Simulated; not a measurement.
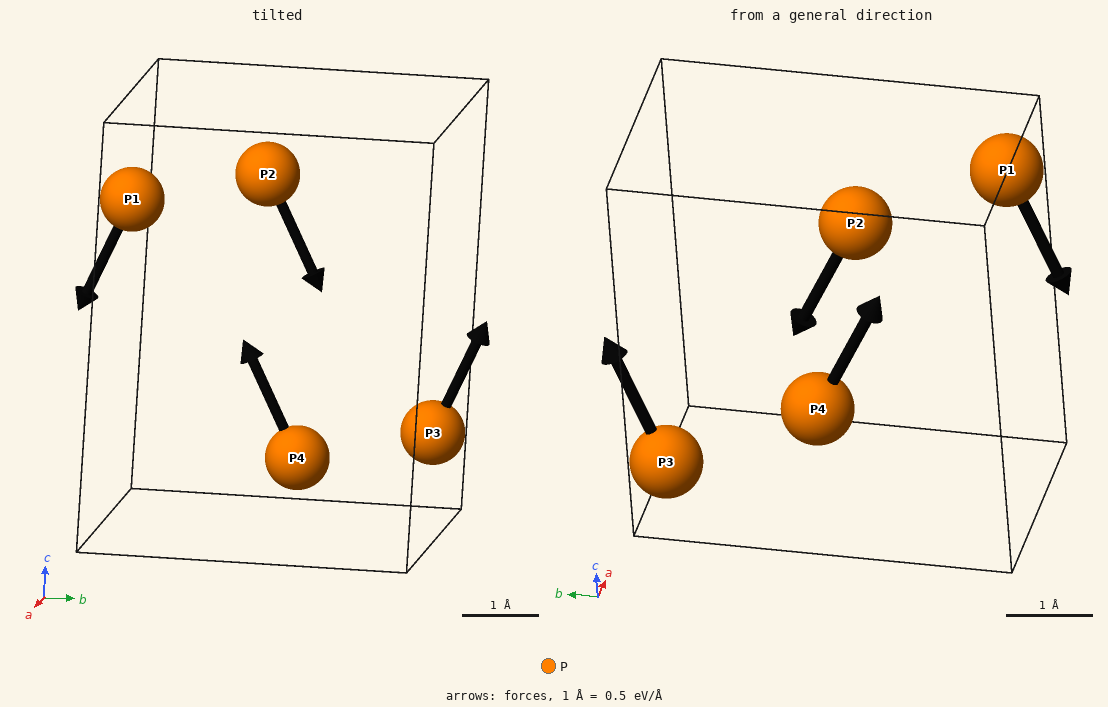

The crystal in a spheres-only representation, seen slightly off an axis and from a general direction. The parallelepiped is the cell (the run's own, in a reduced setting). The arrows are the computed forces on the atoms.

System: P. Theory: DFT PBE, scalar-relativistic, plane waves, PAW. Numerical settings: an energy cutoff of 420 eV, k-points about 0.20 Å⁻¹ apart, Gaussian smearing of 0.03 eV, no spin polarisation.

> Is this an equilibrium geometry?

No. The atoms still feel forces of up to about 0.67 eV/Å, far above a usual threshold of 0.01 to 0.03 eV/Å.

> Where does the largest force act?

All P atoms, about 0.67 eV/Å.

The cell started as a structure as deposited in the Crystallography Open Database. The cell was then strained or its atoms displaced on purpose. It went into a calculation with the program.

Time and hardware: the PBE single point behind this (4 atoms in its input) needed 20 s on 2 threads of AMD EPYC (Zen 3), with a peak memory of 0.47 GiB. The host was shared with other jobs. The program was a development build.
